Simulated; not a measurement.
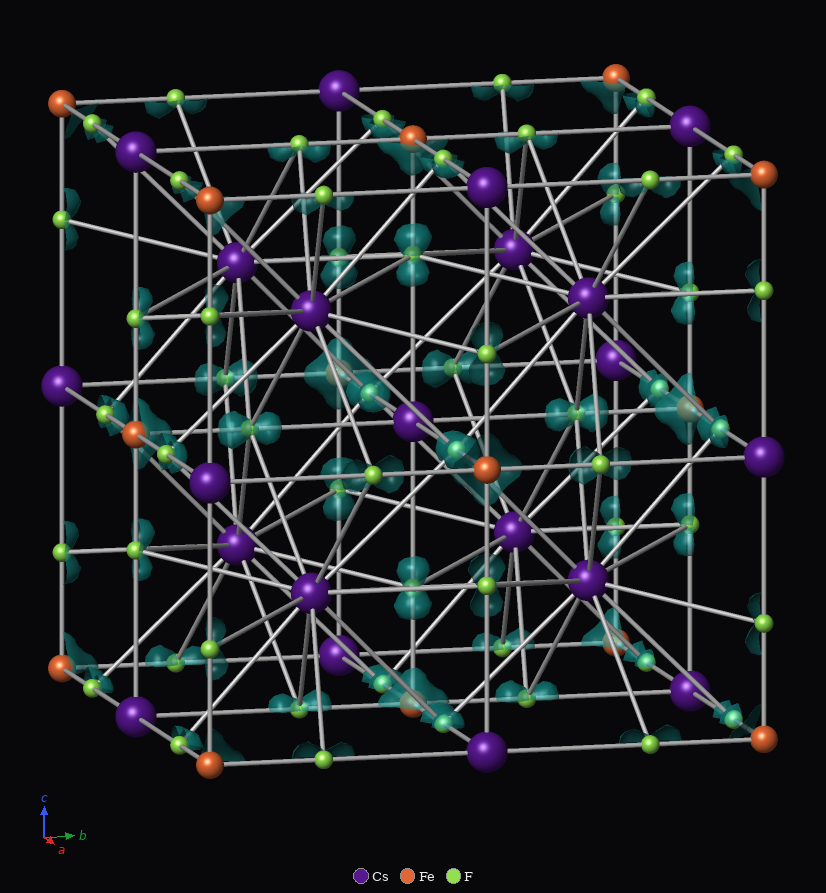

*Cs3FeF6. Density of the Kohn–Sham states from −0.6 to 0.0 eV about the valence-band maximum (the top of the valence band), scaled to one electron a cell: teal surface at 0.15 1/Å³, in the conventional cell seen slightly off an axis.*

Space group Fm-3m; not relaxed (largest force 0.4 eV/Å); the calculation finds a residual pressure of about 3 GPa at this fixed cell; spin-polarised. Net moment 5.0 μB in the 10-atom cell of the calculation; other magnetic orders weren't tried. Effective Hubbard U: 5.3 eV on Fe d. The cell comes from a database of computed structures, not from a measurement.

Computed with DFT PBE+U, scalar-relativistic, plane waves, PAW.

Core electrons are frozen (PAW), so the fields are smoothed inside the atomic spheres.

Q: What is the character of these states?

A: Löwdin projections on the PAW files' atomic orbitals give F 2p (80 %) and Fe 3d (15 %). In space (atomic cells sized by Bader volumes) the density divides as F about 75 %, Fe about 20 % and Cs little. It nearly vanishes midway along the shortest F–Fe contact. Its net spin polarisation is +100 % (up less down). Little of the density lies between the atoms' surroundings.

Time and hardware: of two timed runs behind this (inputs of 10 atoms), the shorter needed 25 s of wall time and the longer 83 s, on 2 threads of Arm Neoverse N1. Launch command: `dft run input.yaml --threads 2 --pin off --max-ram 4096MiB --backend cpu --events-out ev --progress --plain --runs-dir out`. The hosts were shared, so the times are rough. The program was a development build.
